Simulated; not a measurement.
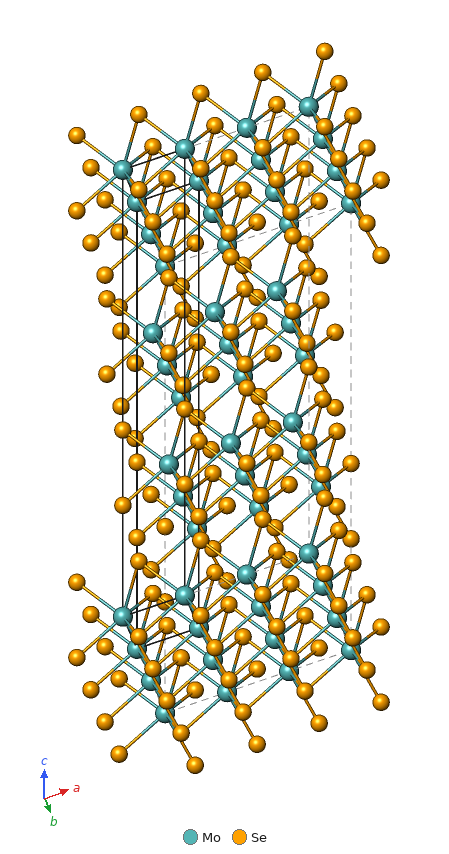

This ball-and-stick model is shown from a general direction. A 3×3×1 array of cells is drawn; the conventional unit cell has the solid edges. A few atoms beyond the faces are included.

MoSe2, space group R3m (No. 160), a = 3.27 Å, b = 3.27 Å, c = 19.75 Å, α = 90.00°, β = 90.00°, γ = 120.00°.

Level of theory and settings: unnamed code, DFT PBEsol, scalar-relativistic, plane waves, PAW, a basis cut at 420 eV, k-points about 0.20 Å⁻¹ apart, Gaussian smearing of 0.02 eV, no spin polarisation.

### Does it come out as a metal, or with a gap?

A semiconductor at this level, with a gap of 0.93 eV.

### State the hydrostatic pressure.

The computed pressure is 0.0 GPa, close to zero.

Provenance: a structure listed in the Materials Project, with elements exchanged, so it need not be a known form of the compound. Earlier steps of the study, as a rule a relaxation of our own, may have changed the cell and positions, so they can lie some per cent off the listed ones. A calculation with the program used it as input.

Run time: the run behind this (6 atoms in its input, 2 SCF iterations) took 3.8 min of wall time on one thread of Arm Neoverse V1, with a peak memory of 0.93 GiB. The host was shared, and the program was a development build.
